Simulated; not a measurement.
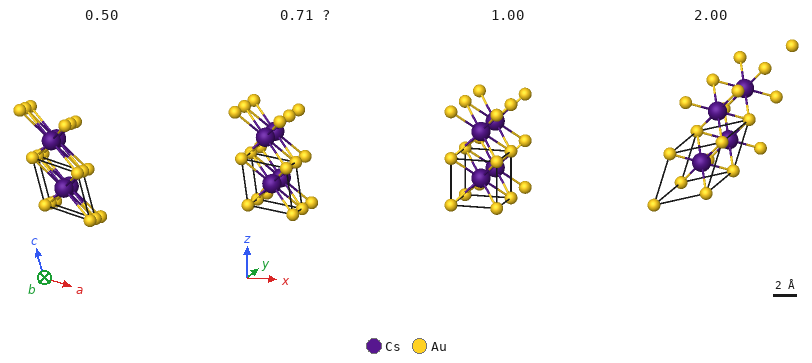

Energy scan for a crystal of CsAu (Pm-3m), in which the ratio of the cell's length along [111] to its lengths across, counted as 1 for the reference, is changed at fixed volume (a trigonal path), with the atoms kept at their fractional coordinates. x, y and z are the Cartesian axes of the input. Style: ball-and-stick. Shown: the cell of the calculation, repeated 1 × 2 × 2 with one cell outlined, slightly off an axis.

These are results of DFT PBE, scalar-relativistic, plane waves, PAW, not measurements. Settings: plane-wave cutoff 420 eV; k-point mesh 8 × 8 × 8; occupations gaussian; smearing width 0.05 eV; no spin polarisation. Energies (free energies at the smearing named) are counted from the cell as listed in its source, which wasn't relaxed.

| axial ratio over its reference value | E − E(ref) (meV/atom) |
| --- | --- |
| 0.50 | 2656 |
| 0.60 | 1108 |
| 0.71 | ? |
| 0.85 | 54 |
| 0.93 | 9 |
| 1.00 | 0 |
| 1.08 | 7 |
| 1.20 | 33 |
| 1.41 | 81 |
| 1.70 | 118 |
| 2.00 | 127 |

### One row is withheld. What is its energy?

A straight line between the two neighbours gives 644 meV/atom. A cubic through the four nearest rows (0.50, 0.60, 0.85, 0.93) gives, with Lagrange weights, (−0.2251)(2656) + (0.7840)(1108) + (0.7260)(54) + (−0.2849)(9) = 307 meV/atom. The calculation gives 352 meV/atom, so the cubic is 45 meV/atom too low and the straight line 292 meV/atom too high, as the curve bends upwards here.

The whole profile:

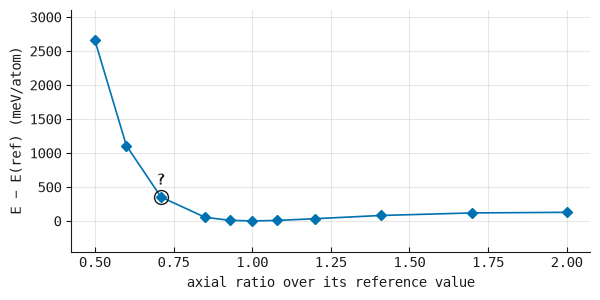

Cost: 11 of the runs behind this (PBE single point; inputs of 2 atoms) needed 2.8 to 7.5 s of wall time each (median 5.6 s), on one thread (processor not recorded). Launch command: `dft run input.yaml --threads 1 --pin off --max-ram 1228MiB --backend cpu --events-out ev --progress --plain --runs-dir out`. The program was a development build.
